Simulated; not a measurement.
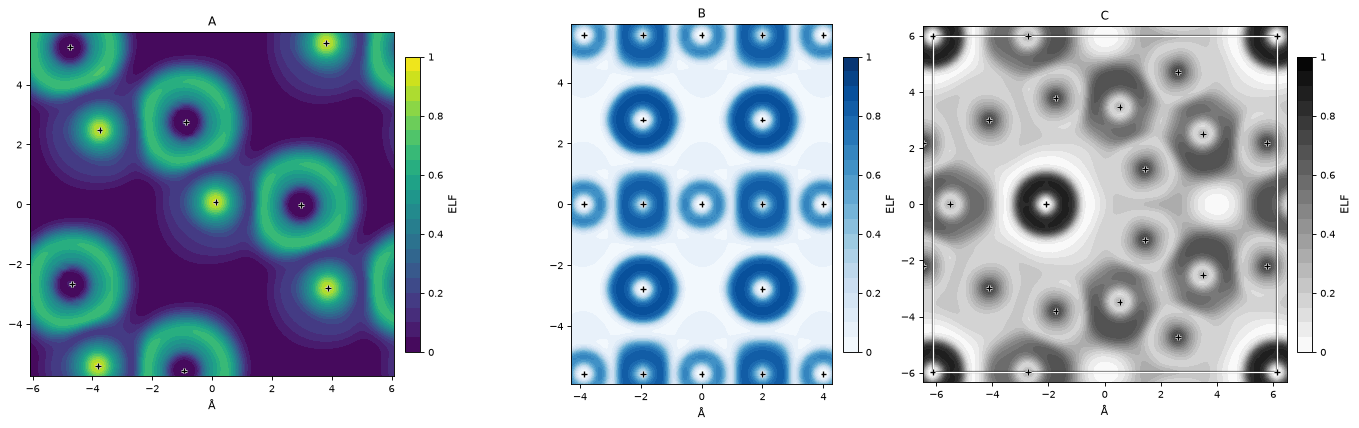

The electron localisation function of 3 systems, each on a plane through atoms (crosses mark nuclei in the plane).

Computed with DFT PBE, scalar-relativistic, plane waves, PAW.

System 1: SrNi₅As₃, the (100) plane of the conventional cell. Space group Cmcm; a structure from a database of computed crystals, not necessarily the ambient phase; computed without spin polarisation.

System 2: Cd₁₄Te₁₇ (cell charge −1, with a compensating background) (cell with a defect), the (100) plane of the calculation cell. Spin-polarised.

```xyz
31
Lattice="-6.6174 6.6174 -6.6174 -6.6174 -6.6174 6.6174 6.6174 6.6174 6.6174" Properties=species:S:1:pos:R:3 pbc="T T T"
Cd   -0.1116    9.9705    3.2344
Cd   -3.3377    6.6340   -3.2882
Cd   -6.6752    0.0192    0.0836
Cd   -3.3528    3.1372   -0.1859
Cd   -6.6057    0.0201    6.5696
Cd   -6.7484   -3.3659    3.3759
Cd   -3.2563   -0.1464    3.2633
Te    0.3591    3.5905    3.0004
Cd   -3.1878    0.1388    9.9670
Cd   -9.9273    3.2520    0.0196
Cd   -0.0460   -0.0158    6.6324
Cd   -3.1768    9.8717    0.2342
Cd   -6.5150    3.3924    3.3821
Cd   -3.4538    6.5126    3.4324
Cd   -3.4142    3.3085    6.5171
Te  -11.6584    1.4707    1.4812
Te   -5.0133    4.9471   -1.6691
Te   -8.2818    1.6830    4.9489
Te   -4.9563    1.6401    1.6964
Te   -1.8433    5.0285    1.4953
Te    1.6326    8.2482    1.6792
Te   -4.9797   -1.7057    4.9666
Te   -1.7212    1.5948    4.9804
Te    1.8460    5.0571    5.1464
Te   -8.1091   -5.1080    5.1185
Te   -8.2948    4.9292    1.6855
Te    1.6132    1.6247    8.3170
Te   -8.1269    5.0956   -5.0849
Te   -5.1331    5.0902    5.1671
Te   -1.6632    8.2274    4.9383
Te   -1.7220    4.9268    8.2720
```

System 3: Sr₈Ti₈O₂₃ (cell charge +2, with a compensating background) (cell with a defect), the (110) plane of the calculation cell. Computed without spin polarisation.

```cif
data_structure
_symmetry_space_group_name_H-M 'P 1'
_symmetry_Int_Tables_number 1
_cell_length_a 7.8728
_cell_length_b 7.8728
_cell_length_c 7.8728
_cell_angle_alpha 90.000
_cell_angle_beta 90.000
_cell_angle_gamma 90.000
_cell_volume 487.97
loop_
_atom_site_label
_atom_site_type_symbol
_atom_site_fract_x
_atom_site_fract_y
_atom_site_fract_z
_atom_site_occupancy
Sr1 Sr 0.24179 0.24179 0.25000 1
Sr2 Sr 0.75821 0.24179 0.25000 1
Sr3 Sr 0.24179 0.75821 0.25000 1
Sr4 Sr 0.75821 0.75821 0.25000 1
Sr5 Sr 0.24101 0.24101 0.75000 1
Sr6 Sr 0.75899 0.24101 0.75000 1
Sr7 Sr 0.24101 0.75899 0.75000 1
Sr8 Sr 0.75899 0.75899 0.75000 1
Ti1 Ti 0.00000 0.00000 0.50017 1
Ti2 Ti 0.50000 0.00000 0.49599 1
Ti3 Ti 0.00000 0.50000 0.49599 1
Ti4 Ti 0.50000 0.50000 0.51739 1
Ti5 Ti 0.00000 0.00000 0.99983 1
Ti6 Ti 0.50000 0.00000 0.00401 1
Ti7 Ti 0.00000 0.50000 0.00401 1
Ti8 Ti 0.50000 0.50000 0.98261 1
O1 O 0.50000 0.25723 0.01819 1
O2 O 0.00000 0.50000 0.25000 1
O3 O 0.50000 0.00000 0.25000 1
O4 O 0.00000 0.00000 0.25000 1
O5 O 0.50000 0.50000 0.75000 1
O6 O 0.00000 0.50000 0.75000 1
O7 O 0.50000 0.00000 0.75000 1
O8 O 0.00000 0.00000 0.75000 1
O9 O 0.00000 0.25055 0.99842 1
O10 O 0.50000 0.74277 0.01819 1
O11 O 0.00000 0.74945 0.99842 1
O12 O 0.50000 0.25723 0.48181 1
O13 O 0.00000 0.25055 0.50158 1
O14 O 0.50000 0.74277 0.48181 1
O15 O 0.00000 0.74945 0.50158 1
O16 O 0.25723 0.50000 0.48181 1
O17 O 0.74277 0.50000 0.48181 1
O18 O 0.25055 0.00000 0.50158 1
O19 O 0.74945 0.00000 0.50158 1
O20 O 0.25723 0.50000 0.01819 1
O21 O 0.74277 0.50000 0.01819 1
O22 O 0.25055 0.00000 0.99842 1
O23 O 0.74945 0.00000 0.99842 1
```

> Match each panel to its system.

Panel A is system 2, Cd₁₄Te₁₇: the plane holds Cd and Te. Cd–Te (2.86 Å): the ELF peaks at about 0.65 in the valence shell of Te, 1.3 Å from its nucleus, and drops to about 0.15 between the two atoms. Panel B is system 3, Sr₈Ti₈O₂₃: the plane holds Sr, Ti and O. Ti–O (1.94 Å): the ELF peaks at about 0.85 in the valence shell of O, 0.6 Å from its nucleus, and is about 0.20 at the midpoint: no localised pair shows between them. Panel C is system 1, SrNi₅As₃: the plane holds Sr, Ni and As. Ni–As (2.30 Å): the ELF is about 0.45 at the midpoint.

Wall-clock times: PBE cell relaxation (18 atoms), 2.5 min on 8 threads; PBE relaxation (2 runs, 31 to 39 atoms), 29 s to 13 min each on 4 to 8 threads. They ran on various AMD EPYC and Intel Xeon processors. Launch command of the longest: `dft run input.yaml --threads 8 --pin off --max-ram 22528MiB --backend cpu --events-out ev --progress --plain --runs-dir out`. Each time covers all that its run computed. The hosts were shared, so the times are rough. The program was a development build.
